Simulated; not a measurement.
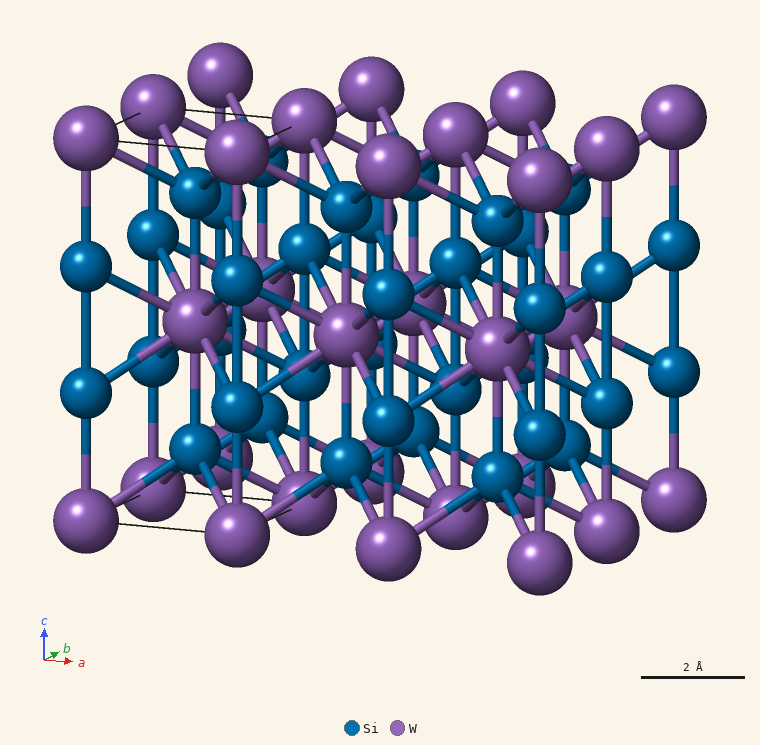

Figure 1. The input geometry (ball-and-stick view of the cell 2 times as large as that of the calculation, set on its symmetry axes, repeated 3 × 2 × 1, seen at an oblique angle). An atom can appear more than once, as a periodic image.

## Single-point calculation, with input and output: WSi2

- system: WSi2 (I4/mmm, 3 atoms in the cell)
- method: DFT PBE, scalar-relativistic, plane waves, PAW, no spin polarisation

The structure derives from an entry of the Crystallography Open Database. It belongs to a series of runs on one base structure; here: strain +0.000 along x and y, -0.030 along z, atoms carried along.

**Output**
```
Engine: dft, x86_64-unknown-linux-gnu
Pseudopotentials: kind: paw
Pseudopotential: Si, paw, valence charge 4, recommended cutoff 420 eV (normal), Si.paw
Pseudopotential: W, paw, valence charge 14, recommended cutoff 420 eV (normal), W.paw
Functional definition: PBE
  parameter kappa = 0.804
  parameter beta = 0.06672455060314922
  exchange = pbe_x(kappa = kappa, mu = beta*pi^2/3)
  correlation = pbe_c(beta = beta)
Crystal: 3 atoms, lattice volume = 39.781 Å³
Basis set: ecut = 420 eV, 777 PW (Γ), exchange–correlation on 60×60×60 points (8 copies of the dense FFT grid, shifted against one another)
Bands: 15, of which v1, the nominal top of the filled ones, is band 11 counted from 1 (10 counted from 0)
Symmetry: 16 space group operations
Space group: I4/mmm (ITA 139), of the structure as read, at distance tolerance 3.4e-5 Å
k-points: 641 of 8000
Non-local potential: Si, projectors of the file, l = 0: 2, l = 1: 2, l = 2: 2
Non-local potential: W, projectors of the file, l = 0: 3, l = 1: 2, l = 2: 2, l = 3: 1
PAW form: soft (Blöchl's): semilocal exchange-correlation on the pseudo side does not see the compensation charge
PAW one-centre angular grid: Si, 110 points (default); XC on 64 Gauss nodes
PAW one-centre angular grid: W, 590 points (default); XC on 64 Gauss nodes
Initial density: superposition of atomic densities (neutral atoms: chi_scale 0, normalization atom), corrected by the library's trained network
Initial wavefunctions: pseudopotential atomic-orbital guess
Functional: x = pbe(κ = 0.804, μ = 0.2195149727645171), c = pbe(β = 0.06672455060314922)
SCF iter   1: F=—  HF=-11657.394355 eV  |F-HF|=—  |Δ(HF+E_count)|=         —  Δρ=3.60e-3  dr2=2.11e-3  ethr=1.77e-3  ⟨swp⟩=5.0  Hψ=54992  notcnv=0
preconditioner: auto → Kerker (q_TF=auto, 2.472 Å⁻¹)  [metal: Δε(μ)=0.012 eV  Ē_g=8.248 eV  σ=0.150 eV  W_gap=0.04  n_scr=10 (ndim 8)  ℏωp=22.0 eV  f_vac=0.000  D(μ)=0.21/eV (n_scr^D=0)]
SCF iter   2: F=—  HF=-11657.394638 eV  |F-HF|=—  |Δ(HF+E_count)|=   2.83e-4  Δρ=2.08e-3  dr2=8.27e-4  ethr=9.58e-6  ⟨swp⟩=1.0  Hψ=14777  notcnv=0
SCF iter   3: F=—  HF=-11657.394721 eV  |F-HF|=—  |Δ(HF+E_count)|=   8.31e-5  Δρ=2.00e-4  dr2=1.77e-5  ethr=3.76e-6  ⟨swp⟩=2.5  Hψ=13866  notcnv=0
SCF iter   4: F=—  HF=-11657.394717 eV  |F-HF|=—  |Δ(HF+E_count)|=   4.20e-6  Δρ=7.86e-5  dr2=1.99e-6  ethr=8.06e-8  ⟨swp⟩=2.4  Hψ=13470  notcnv=0
SCF iter   5: F=—  HF=-11657.394717 eV  |F-HF|=—  |Δ(HF+E_count)|=   2.57e-7  Δρ=1.54e-5  dr2=1.22e-7  ethr=9.07e-9  ⟨swp⟩=2.3  Hψ=13751  notcnv=0
SCF iter   6: F=-11657.394717 eV  HF=-11657.394717 eV  |F-HF|=4.71e-9  |Δ(HF+E_count)|=   1.42e-8  Δρ=3.59e-6  dr2=7.21e-9  ethr=4.55e-10  ⟨swp⟩=8.1  Hψ=53858  notcnv=0
SCF 1 converged in 6 iterations: F = -11657.394717 eV  dr2 = 7.21e-9
  greatest PAW one-centre occupation: 0.999 electrons in one spin orbital (limit 2), on the W atom at site 2 (counted from 0), in its partial waves of l = 0
SCF converged after 6 iterations
Free energy (F): -11657.394717 eV
Harris-Foulkes:  -11657.394717 eV  (|F-HF|=4.71e-9)
Internal energy: -11657.392372 eV  (E = F + TS)
E sigma→0 (E₀):  -11657.393544 eV
Entropy (-TS):   -0.002345 eV (-0.782 meV/atom)
Fermi energy:    16.970802 eV
--- Per-component energies (eV) ---
  E_band       = -74.264674
  E_kinetic    = 543.503461
  E_local      = -931.234999  (includes V_loc(G=0)·N_el)
  E_nonlocal   = 51.020453
  E_hartree    = 366.467517
  E_xc         = -382.777961
  E_vxc        = -339.707662  (∫ρ·V_xc dr)
  E_paw        = -9588.534077  (= ΣΔE_a)
  E_vpaw       = -130.783274  (= ΣTr[D̂ρ^β])
  E_aug_tail   = -0.000077  (compensation charges beyond the density's cutoff)
  E_ewald      = -1715.836689
  E_smearing   = -0.002345  (= −TS)
  E_closure    = 0.000000  (closes the sum)
  Σ components = -11657.394717   (vs F -11657.394717, Δ=0.00e0)
--- Forces (eV/Å), atoms counted from 1 ---
  atom   1  Si     0.00000000     0.00000000    -0.07067024
  atom   2  Si     0.00000000     0.00000000     0.07067024
  atom   3  W      0.00000000     0.00000000    -0.00000000
  max |Σ_I F_I| component: 9.71e-17 eV/Å
--- Stress (GPa, compression-positive) ---
        3.105969      -0.000000      -0.000000
       -0.000000       3.105969       0.000000
       -0.000000       0.000000      18.333403
  P = ⅓ Tr σ = 8.1818 GPa (81.818 kbar)
--- Band table (eV; the first three rows and the last of 641) ---
  k-point 0: bands = ["-56.6963", "-21.0048", "-21.0048", "-20.9952", "2.8473", "10.1746", "13.6994", "13.7405", "14.0102", "14.0102", "17.4941", "19.7369", "19.9088", "19.9472", "19.9472"]
  k-point 1: bands = ["-56.6959", "-21.0099", "-21.0092", "-20.9943", "2.9282", "10.2460", "13.2230", "13.7151", "13.8030", "14.5516", "17.0614", "19.6270", "20.0156", "20.0246", "20.1717"]
  k-point 2: bands = ["-56.6949", "-21.0244", "-21.0220", "-20.9916", "3.1681", "10.4501", "12.6652", "13.2878", "13.7656", "15.1349", "16.0906", "19.4454", "20.1964", "20.2019", "20.7823"]
  k-point 640: bands = ["-56.6961", "-21.0170", "-21.0065", "-21.0065", "5.3202", "5.9354", "13.1025", "14.3390", "16.0004", "16.0004", "16.5728", "16.5728", "17.7118", "22.1708", "22.3243"]
```

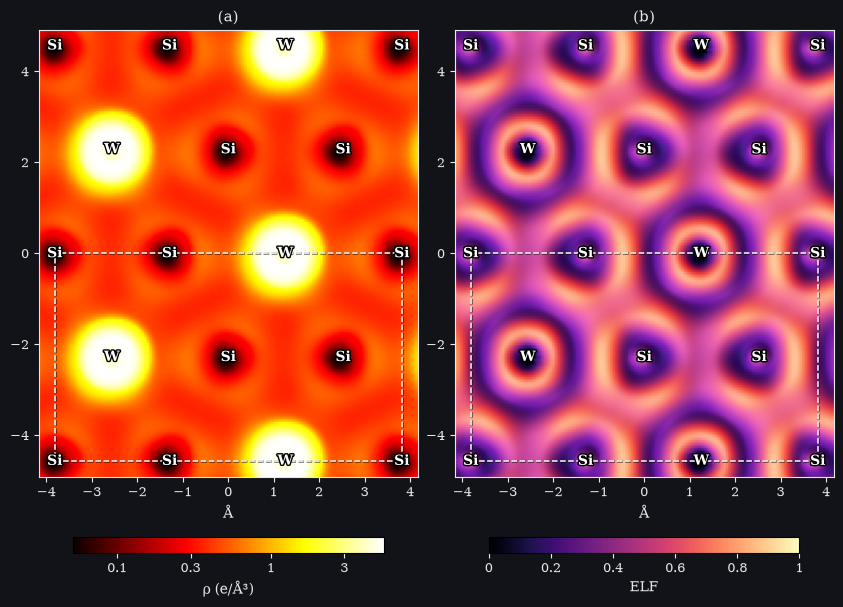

Figure 2. (a) valence electron density; (b) electron localisation function on the (11̄0) plane of the conventional cell. The section cuts through Si and W sites. Si–Si (2.52 Å): the density is about 0.35 e/Å³ at the midpoint, a local maximum along the line; the ELF is about 0.45 at the midpoint. Si–W (2.55 Å): the density is about 0.46 e/Å³ at the midpoint; the ELF is about 0.45 at the midpoint. Si–W (2.61 Å): the density is about 0.43 e/Å³ at the midpoint; the ELF is about 0.45 at the midpoint. Away from the nuclei the density in this plane falls to 0.33 e/Å³ at its lowest. The strong features right at W lie inside the PAW spheres (semicore, d or f shells) and say nothing about bonding. The fields are those of the smooth PAW valence density.

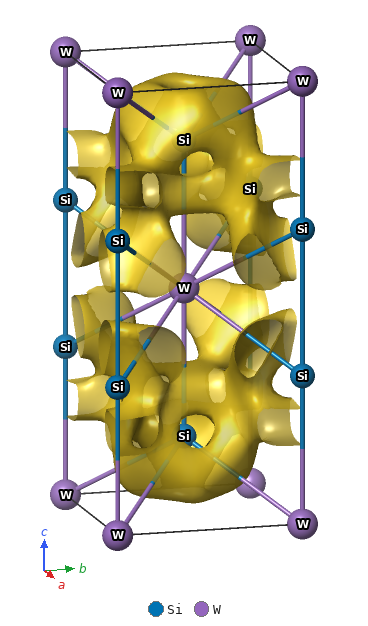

Figure 3. Isosurface of the electron localisation function at 0.55 (yellow), seen slightly off an axis. Only the valence region is drawn (cores and ρ < 0.01 e/Å³ removed). Sticks mark near contacts. The outline is the cell set on symmetry axes. Values along some short contacts: Si–Si (2.52 Å): the ELF is about 0.45 at the midpoint. Si–W (2.55 Å): the ELF is about 0.45 at the midpoint.

This output came from the following input.

**The input**
```yaml
crystal:
  lattice:
    - [-1.614497658, 1.614497658, 3.8154114946]
    - [1.614497658, -1.614497658, 3.8154114946]
    - [1.614497658, 1.614497658, -3.8154114946]
  atoms:
    - { symbol: Si, position: [0.3345744057, 0.3345744057, 0.0] }
    - { symbol: Si, position: [0.6654255943, 0.6654255943, 0.0] }
    - { symbol: W, position: [0.0, 0.0, 0.0] }
basis:
  ecutwfc: 420
kpoints:
  mp_grid: { grid: [20, 20, 20] }
hamiltonian:
  xc: pbe
scf:
  occupations: { method: gaussian, width: 0.15 }
output:
  forces: true
  stress: true
  eigenvalues: true
  write_density: true
  write_potential: true
  elf: true
  volumetric_format: npy
```

Run as:
```bash
dft run input.yaml --threads 2 --pin off --max-ram 5120MiB --backend cpu --events-out ev --progress --plain --runs-dir out
```

**Results in brief**

| quantity | value |
| --- | --- |
| outcome | converged |
| space group (tolerance 0.01 Å) | I4/mmm (139) |
| electrons treated | 22 |
| free energy | −11657.3947 eV |
| Fermi energy | 16.971 eV |
| gap on the k-point mesh | none (metallic) |
| pressure | 8.18 GPa |
| largest force (length of the vector) | 0.071 eV/Å |
| hardware | 2 threads of Intel Xeon @ 2.50GHz (Skylake/Cascade Lake), 189 GiB of memory available, shared host |
| wall time | 27 s (CPU time 53 s) |
| peak memory | 0.63 GiB |

Spin–orbit coupling is left out, which matters for W.
